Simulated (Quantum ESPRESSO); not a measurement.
## Projected density-of-states run of Ni (part 2 of 2)

Ni (Im-3m, 1 atom in the cell); Kohn-Sham DFT of a periodic cell, PBE, DFT+U, SSSP 1.3 efficiency PBE, spin-polarised (Quantum ESPRESSO 7.5); cutoff 748.31 eV, 7×7×7 k-mesh, fermi-dirac of 0.05 eV, collinear spins. The structure derives from a Materials Project entry.

Geometry of the input (Å; fractional positions):
```
-1.3837  1.3837  1.3837
1.3837  -1.3837  1.3837
1.3837  1.3837  -1.3837
Ni 0.0000  0.0000  0.0000
```

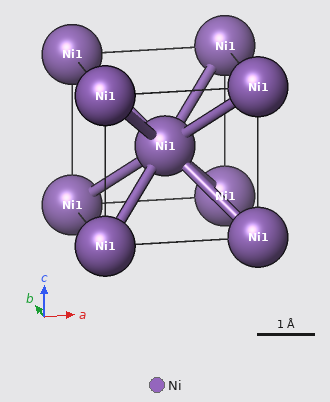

**Figure 1.** The input geometry (ball-and-stick view of the cell 2 times as large as that of the calculation, set on its symmetry axes, seen slightly off an axis; atoms are numbered from 1 in the order of the input).

**The program's output, continued**
```
     total magnetization       =    -0.68 Bohr mag/cell
     absolute magnetization    =     0.81 Bohr mag/cell

     iteration # 11     ecut=    55.00 Ry     beta= 0.30
     Davidson diagonalization with overlap
     ethr =  5.05E-08,  avg # of iterations =  1.5

     total energy              =    -343.15448713 Ry
     estimated scf accuracy    <       0.00000832 Ry

     total magnetization       =    -0.68 Bohr mag/cell
     absolute magnetization    =     0.81 Bohr mag/cell

     iteration # 12     ecut=    55.00 Ry     beta= 0.30
     Davidson diagonalization with overlap
     ethr =  4.62E-08,  avg # of iterations =  2.0

     total energy              =    -343.15466629 Ry
     estimated scf accuracy    <       0.00000561 Ry

     total magnetization       =    -0.68 Bohr mag/cell
     absolute magnetization    =     0.82 Bohr mag/cell

     iteration # 13     ecut=    55.00 Ry     beta= 0.30
     Davidson diagonalization with overlap
     ethr =  3.12E-08,  avg # of iterations =  1.5

     total energy              =    -343.15462841 Ry
     estimated scf accuracy    <       0.00000570 Ry

     total magnetization       =    -0.68 Bohr mag/cell
     absolute magnetization    =     0.82 Bohr mag/cell

     iteration # 14     ecut=    55.00 Ry     beta= 0.30
     Davidson diagonalization with overlap
     ethr =  3.12E-08,  avg # of iterations =  1.7

     total energy              =    -343.15446922 Ry
     estimated scf accuracy    <       0.00000337 Ry

     total magnetization       =    -0.68 Bohr mag/cell
     absolute magnetization    =     0.82 Bohr mag/cell

     iteration # 15     ecut=    55.00 Ry     beta= 0.30
     Davidson diagonalization with overlap
     ethr =  1.87E-08,  avg # of iterations =  2.1

     total energy              =    -343.15465272 Ry
     estimated scf accuracy    <       0.00000265 Ry

     total magnetization       =    -0.68 Bohr mag/cell
     absolute magnetization    =     0.82 Bohr mag/cell

     iteration # 16     ecut=    55.00 Ry     beta= 0.30
     Davidson diagonalization with overlap
     ethr =  1.47E-08,  avg # of iterations =  1.0

     total energy              =    -343.15465251 Ry
     estimated scf accuracy    <       0.00000175 Ry

     total magnetization       =    -0.68 Bohr mag/cell
     absolute magnetization    =     0.82 Bohr mag/cell

     iteration # 17     ecut=    55.00 Ry     beta= 0.30
     Davidson diagonalization with overlap
     ethr =  9.74E-09,  avg # of iterations =  1.0

     total energy              =    -343.15465365 Ry
     estimated scf accuracy    <       0.00000053 Ry

     total magnetization       =    -0.68 Bohr mag/cell
     absolute magnetization    =     0.82 Bohr mag/cell

     iteration # 18     ecut=    55.00 Ry     beta= 0.30
     Davidson diagonalization with overlap
     ethr =  2.96E-09,  avg # of iterations =  1.0

     total energy              =    -343.15465024 Ry
     estimated scf accuracy    <       0.00000039 Ry

     total magnetization       =    -0.68 Bohr mag/cell
     absolute magnetization    =     0.82 Bohr mag/cell

     iteration # 19     ecut=    55.00 Ry     beta= 0.30
     Davidson diagonalization with overlap
     ethr =  2.17E-09,  avg # of iterations =  2.0

     total energy              =    -343.15465531 Ry
     estimated scf accuracy    <       0.00000026 Ry

     total magnetization       =    -0.68 Bohr mag/cell
     absolute magnetization    =     0.82 Bohr mag/cell

     iteration # 20     ecut=    55.00 Ry     beta= 0.30
     Davidson diagonalization with overlap
     ethr =  1.47E-09,  avg # of iterations =  1.0

     total energy              =    -343.15465576 Ry
     estimated scf accuracy    <       0.00000022 Ry

     total magnetization       =    -0.68 Bohr mag/cell
     absolute magnetization    =     0.82 Bohr mag/cell

     iteration # 21     ecut=    55.00 Ry     beta= 0.30
     Davidson diagonalization with overlap
     ethr =  1.24E-09,  avg # of iterations =  1.0

     total energy              =    -343.15464896 Ry
     estimated scf accuracy    <       0.00000013 Ry

     total magnetization       =    -0.68 Bohr mag/cell
     absolute magnetization    =     0.82 Bohr mag/cell

     iteration # 22     ecut=    55.00 Ry     beta= 0.30
     Davidson diagonalization with overlap
     ethr =  7.28E-10,  avg # of iterations =  2.1

     total energy              =    -343.15465542 Ry
     estimated scf accuracy    <       0.00000006 Ry

     total magnetization       =    -0.68 Bohr mag/cell
     absolute magnetization    =     0.82 Bohr mag/cell

     iteration # 23     ecut=    55.00 Ry     beta= 0.30
     Davidson diagonalization with overlap
     ethr =  3.14E-10,  avg # of iterations =  2.0

     total energy              =    -343.15465635 Ry
     estimated scf accuracy    <       0.00000006 Ry

     total magnetization       =    -0.68 Bohr mag/cell
     absolute magnetization    =     0.82 Bohr mag/cell

     iteration # 24     ecut=    55.00 Ry     beta= 0.30
     Davidson diagonalization with overlap
     ethr =  3.14E-10,  avg # of iterations =  1.5

     total energy              =    -343.15465621 Ry
     estimated scf accuracy    <       0.00000004 Ry

     total magnetization       =    -0.68 Bohr mag/cell
     absolute magnetization    =     0.82 Bohr mag/cell

     iteration # 25     ecut=    55.00 Ry     beta= 0.30
     Davidson diagonalization with overlap
     ethr =  2.46E-10,  avg # of iterations =  2.0

     total energy              =    -343.15465666 Ry
     estimated scf accuracy    <          7.4E-09 Ry

     total magnetization       =    -0.68 Bohr mag/cell
     absolute magnetization    =     0.82 Bohr mag/cell

     iteration # 26     ecut=    55.00 Ry     beta= 0.30
     Davidson diagonalization with overlap
     ethr =  4.12E-11,  avg # of iterations =  1.5

     total energy              =    -343.15465667 Ry
     estimated scf accuracy    <          2.0E-09 Ry

     total magnetization       =    -0.68 Bohr mag/cell
     absolute magnetization    =     0.82 Bohr mag/cell

     iteration # 27     ecut=    55.00 Ry     beta= 0.30
     Davidson diagonalization with overlap
     ethr =  1.10E-11,  avg # of iterations =  1.7

     total energy              =    -343.15465666 Ry
     estimated scf accuracy    <          4.3E-10 Ry

     total magnetization       =    -0.68 Bohr mag/cell
     absolute magnetization    =     0.82 Bohr mag/cell

     iteration # 28     ecut=    55.00 Ry     beta= 0.30
     Davidson diagonalization with overlap
     ethr =  2.37E-12,  avg # of iterations =  2.0

     Magnetic moment per site  (integrated on atomic sphere of radius R)
     atom   1 (R=0.412)  charge= 16.5611  magn= -0.7318

     End of self-consistent calculation

     =================== HUBBARD OCCUPATIONS ===================
     ------------------------ ATOM    1 ------------------------
     Tr[ns(  1)] (up, down, total) =   4.06587  4.79871  8.86458
     Atomic magnetic moment for atom   1 =  -0.73284
     SPIN  1
     eigenvalues:
       0.370  0.902  0.902  0.943  0.949
     eigenvectors (columns):
       0.866  0.000 -0.000 -0.500 -0.000
      -0.000 -0.000 -0.000 -0.000  1.000
      -0.000 -0.001 -1.000  0.000 -0.000
      -0.500 -0.000 -0.000 -0.866 -0.000
      -0.000  1.000 -0.001  0.000  0.000
     occupation matrix ns (before diag.):
       0.513  0.000  0.000  0.248  0.000
       0.000  0.949 -0.000 -0.000  0.000
       0.000 -0.000  0.902 -0.000  0.000
       0.248 -0.000 -0.000  0.800 -0.000
       0.000  0.000  0.000 -0.000  0.902
     SPIN  2
     eigenvalues:
       0.952  0.952  0.960  0.961  0.974
     eigenvectors (columns):
       0.000 -0.000 -0.500 -0.000  0.866
       0.000  0.000  0.000 -1.000 -0.000
      -0.003 -1.000 -0.000 -0.000 -0.000
       0.000  0.000 -0.866  0.000 -0.500
       1.000 -0.003  0.000  0.000 -0.000
     occupation matrix ns (before diag.):
       0.971 -0.000 -0.000 -0.006 -0.000
      -0.000  0.961  0.000  0.000 -0.000
      -0.000  0.000  0.952  0.000  0.000
      -0.006  0.000  0.000  0.963  0.000
      -0.000 -0.000  0.000  0.000  0.952

     Number of occupied Hubbard levels =    8.8646

     Number of k-points >= 100: set verbosity='high' to print the bands.

     the Fermi energy is    18.3405 ev

!    total energy              =    -343.15465668 Ry
     estimated scf accuracy    <          1.6E-10 Ry
     smearing contrib. (-TS)   =      -0.00034889 Ry
     internal energy E=F+TS    =    -343.15430779 Ry

     The total energy is F=E-TS. E is the sum of the following terms:
     one-electron contribution =    -189.03697575 Ry
     hartree contribution      =     106.93923942 Ry
     xc contribution           =     -35.68211760 Ry
     ewald contribution        =    -225.46506897 Ry
     Hubbard energy            =       0.09061510 Ry

     total magnetization       =    -0.68 Bohr mag/cell
     absolute magnetization    =     0.82 Bohr mag/cell

     convergence has been achieved in  28 iterations

     Forces acting on atoms (cartesian axes, Ry/au):

     atom    1 type  1   force =     0.00000000    0.00000000    0.00000000

     Total force =     0.000000     Total SCF correction =     0.000000

     Computing stress (Cartesian axis) and pressure

          total   stress  (Ry/bohr**3)                   (kbar)     P=      147.70
   0.00092483   0.00000000  -0.00000002          136.05        0.00       -0.00
   0.00000000   0.00116181  -0.00000004            0.00      170.91       -0.01
  -0.00000002  -0.00000004   0.00092546           -0.00       -0.01      136.14

=------------------------------------------------------------------------------=
   JOB DONE.
=------------------------------------------------------------------------------=
```

**File projwfc.out**
```
This program is part of the open-source Quantum ESPRESSO suite
     for quantum simulation of materials; please cite
         "P. Giannozzi et al., J. Phys.:Condens. Matter 21 395502 (2009);
         "P. Giannozzi et al., J. Phys.:Condens. Matter 29 465901 (2017);
         "P. Giannozzi et al., J. Chem. Phys. 152 154105 (2020);
          URL
     in publications or presentations arising from this work. More details at

     ./tmp/pwscf.save/

     IMPORTANT: XC functional enforced from input :
     Exchange-correlation= PBE
                           (   1   4   3   4   0   0   0)
     Any further DFT definition will be discarded
     Please, verify this is what you really want

     G-vector sticks info
     --------------------
     sticks:   dense  smooth     PW     G-vecs:    dense   smooth      PW
     Sum         677     341    129                11057     3997     959

     Using Slab Decomposition

     Check: negative core charge=   -0.000016

     Optimized tetrahedron method (read from file)
     [opt_tetra]  Optimized tetrahedron method is used.

     Calling projwave ....

  Problem Sizes
  natomwfc =           13
  nbnd     =           18
  nkstot   =         1332
  npwx     =          531
  nkb      =           18

     Atomic states used for projection
     (read from pseudopotential files):

     state #   1: atom   1 (Ni ), wfc  1 (l=0 m= 1)
     state #   2: atom   1 (Ni ), wfc  2 (l=1 m= 1)
     state #   3: atom   1 (Ni ), wfc  2 (l=1 m= 2)
     state #   4: atom   1 (Ni ), wfc  2 (l=1 m= 3)
     state #   5: atom   1 (Ni ), wfc  3 (l=2 m= 1)
     state #   6: atom   1 (Ni ), wfc  3 (l=2 m= 2)
     state #   7: atom   1 (Ni ), wfc  3 (l=2 m= 3)
     state #   8: atom   1 (Ni ), wfc  3 (l=2 m= 4)
     state #   9: atom   1 (Ni ), wfc  3 (l=2 m= 5)
     state #  10: atom   1 (Ni ), wfc  4 (l=0 m= 1)
     state #  11: atom   1 (Ni ), wfc  5 (l=1 m= 1)
     state #  12: atom   1 (Ni ), wfc  5 (l=1 m= 2)
     state #  13: atom   1 (Ni ), wfc  5 (l=1 m= 3)

[... projections at each k point ...]
Lowdin Charges:

     Atom #   1: total charge =  17.9637, s =  2.4215, p =  7.0128, d =  8.5294,
                 spin up      =   8.6235, s =  1.2140,
                 spin up      =   8.6235, p =  3.5393, pz=  1.1849, px=  1.1855, py=  1.1689,
                 spin up      =   8.6235, d =  3.8702, dz2=  0.4720, dxz=  0.9103, dyz=  0.8610, dx2-y2=  0.7656, dxy=  0.8613,
                 spin down    =   9.3402, s =  1.2074,
                 spin down    =   9.3402, p =  3.4736, pz=  1.1590, px=  1.1593, py=  1.1553,
                 spin down    =   9.3402, d =  4.6591, dz2=  0.9518, dxz=  0.9301, dyz=  0.9178, dx2-y2=  0.9414, dxy=  0.9180,
                 polarization =  -0.7167, s =  0.0066, p =  0.0657, d = -0.7889,
     Spilling Parameter:   0.0020

=------------------------------------------------------------------------------=
   JOB DONE.
=------------------------------------------------------------------------------=
```

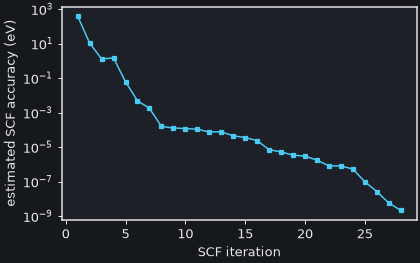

**Figure 2.** Convergence of the self-consistent field: estimated SCF accuracy against the iteration. The field takes 28 iterations in all.

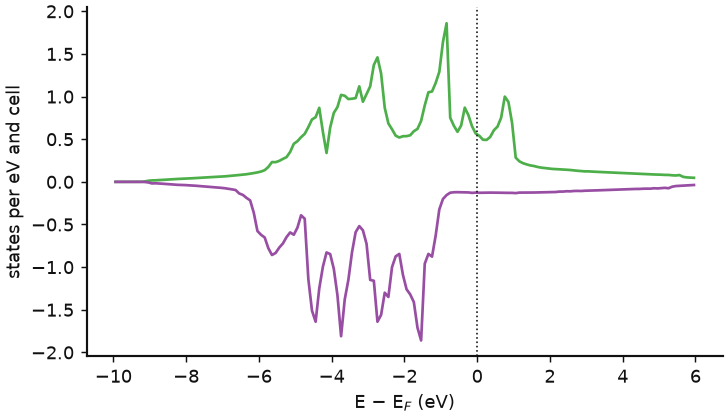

**Figure 3.** Density of states from the levels on the mesh of the run, whose fine structure reflects that mesh, with energies from the Fermi level of the run (spin down drawn downwards). At the top of the window the curve may fall because the computed bands end.

Timing: the Quantum ESPRESSO run behind this took 4 min (wall time) on one thread of Arm Neoverse V1. The host was shared with other jobs, which can slow a run.
